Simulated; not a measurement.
A series of calculations on Al

### Relaxation

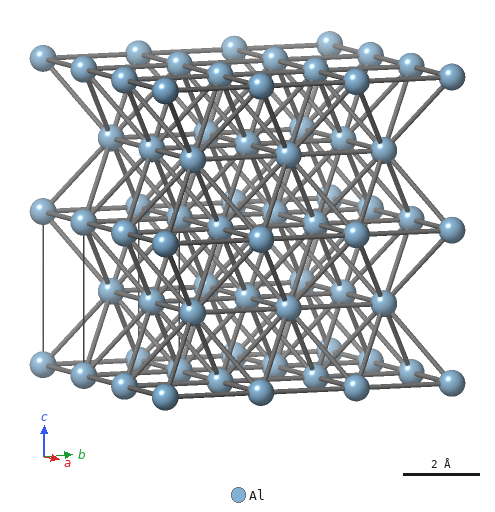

Starting structure of solid Al (set up in I4/mmm). Style: ball-and-stick. Shown: the cell of the calculation, repeated 3 × 3 × 2 with one cell outlined, slightly off an axis.

Case: biaxial strain in the a-b plane of -3.0 %; c and atoms relaxed.

The calculation used an electronic-structure code, DFT r2SCAN, scalar-relativistic, plane waves, PAW.

Input
```yaml
crystal:
  lattice:
    - [1.936449494, 1.936449494, 0.0]
    - [-1.936449494, 1.936449494, 0.0]
    - [0.0, 0.0, 4.0645475976]
  atoms:
    - { symbol: Al, position: [0.0, 0.0, 0.0] }
    - { symbol: Al, position: [0.5, 0.5, 0.5] }
basis:
  ecutwfc: 500
kpoints:
  mp_grid: { grid: [18, 18, 14] }
hamiltonian:
  xc: r2scan
scf:
  occupations: { method: gaussian, width: 0.1 }
output:
  forces: true
  stress: true
  eigenvalues: true
relax:
  adjacent_minimum: "off"
  f_tol: 0.008
  max_steps: 40
  cell: { stress_tol: 0.015, fix: [a, b, gamma] }
```

Command:
```bash
dft run input.yaml --threads 1 --pin off --max-ram 2560MiB --backend cpu --events-out ev --progress --plain --runs-dir out
```

**Predict the outcome.**

Over 3 accepted moves (4 points after the start) the energy falls by 1.0 meV per atom. All forces vanish by symmetry, so only the cell relaxes. Pressure: 4.55 GPa at the start and 3.14 GPa at the end. The SCF was repeated once at an unchanged geometry on a basis and grid sized afresh for the cell, which shifted the energy by less than 0.05 meV per atom at most. No atom moves by more than 0.005 Å relative to the cell. The drawn cell changes as follows: a = b unchanged at 2.739 Å, c 4.065 → 4.125 Å (+1.5 %); the volume changes by +1.5 %. Among the contacts that change: Al1–Al2 2.807 → 2.829 Å. The space group stays I4/mmm (No. 139). Cost: 58 s on 1 thread of Arm Neoverse V1, with other jobs on the host, peak memory 0.48 GiB.

The end point in the same view:

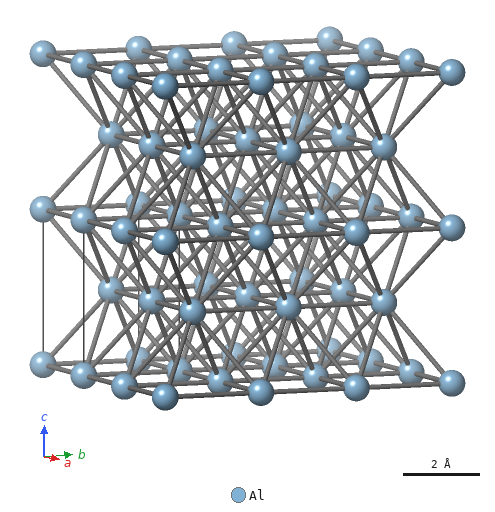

### Relaxation

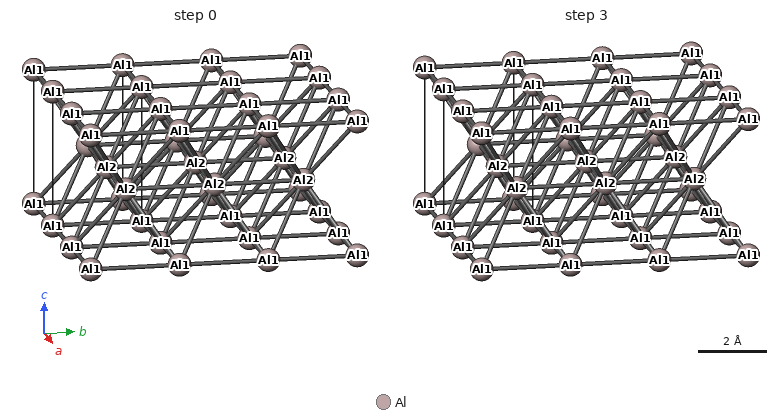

The structure of a crystal of Al (set up in I4/mmm) before (left) and after (right) a relaxation, at one scale.

Style: ball-and-stick. Shown: the cell of the calculation, repeated 3 × 3 × 1 with one cell outlined, slightly off an axis.

Case: biaxial strain in the a-b plane of -4.5 %; c and atoms relaxed.

These are results of an electronic-structure code, DFT r2SCAN, scalar-relativistic, plane waves, PAW, not measurements.

Input
```yaml
crystal:
  lattice:
    - [1.9065043987, 1.9065043987, 0.0]
    - [-1.9065043987, 1.9065043987, 0.0]
    - [0.0, 0.0, 4.100481712]
  atoms:
    - { symbol: Al, position: [0.0, 0.0, 0.0] }
    - { symbol: Al, position: [0.5, 0.5, 0.5] }
basis:
  ecutwfc: 500
kpoints:
  mp_grid: { grid: [18, 18, 14] }
hamiltonian:
  xc: r2scan
scf:
  occupations: { method: gaussian, width: 0.1 }
output:
  forces: true
  stress: true
  eigenvalues: true
relax:
  adjacent_minimum: "off"
  f_tol: 0.008
  max_steps: 40
  cell: { stress_tol: 0.015, fix: [a, b, gamma] }
```

Run as
```bash
dft run input.yaml --threads 1 --pin off --max-ram 2560MiB --backend cpu --events-out ev --progress --plain --runs-dir out
```

What changed between the two?

The energy falls by 2.6 meV per atom in 2 accepted moves (3 points after the start). All forces vanish by symmetry, so only the cell relaxes. Pressure: 7.54 GPa at the start and 5.86 GPa at the end. The SCF was repeated once at an unchanged geometry on a basis and grid sized afresh for the cell, which shifted the energy by less than 0.05 meV per atom at most. No atom moves by more than 0.005 Å relative to the cell. The volume changes by +1.7 %, with a = b unchanged at 2.696 Å, c 4.100 → 4.170 Å (+1.7 %). Near-neighbour distances that change, for instance: Al1–Al2 2.800 → 2.825 Å. The space group stays I4/mmm (No. 139).

### Series

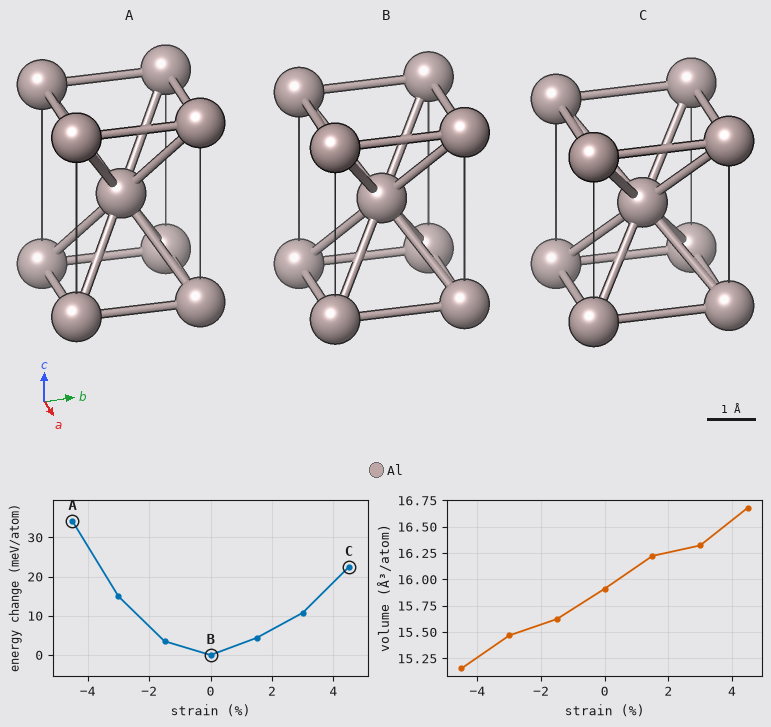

Members of a series of calculations on a crystal of Al (set up in Fm-3m), marked on the first curve. The picture is a ball-and-stick view of the cell of the calculation, seen from a free direction.

Computed with DFT r2SCAN, scalar-relativistic, plane waves, PAW. Settings: plane-wave cutoff 500 eV; k-point mesh 18 × 18 × 14; occupations gaussian; smearing width 0.1 eV; no spin polarisation.

Question: Describe the series.

Answer: Biaxial strain in the a–b plane, c and atoms relaxed. A (strain −4.5 %): energy change 34.2 meV/atom, volume 15.16 Å³ per atom. B (strain 0.0 %): energy change 0.0 meV/atom, volume 15.91 Å³ per atom. C (strain 4.5 %): energy change 22.5 meV/atom, volume 16.68 Å³ per atom. The rest compares A with C. The volume changes by +10.1 %, with a = b 2.696 → 2.950 Å (+9.4 %), c 4.170 → 3.833 Å (−8.1 %). Near-neighbour distances before and after: Al–Al 2.696 → 2.950 Å, Al–Al 2.825 → 2.833 Å.
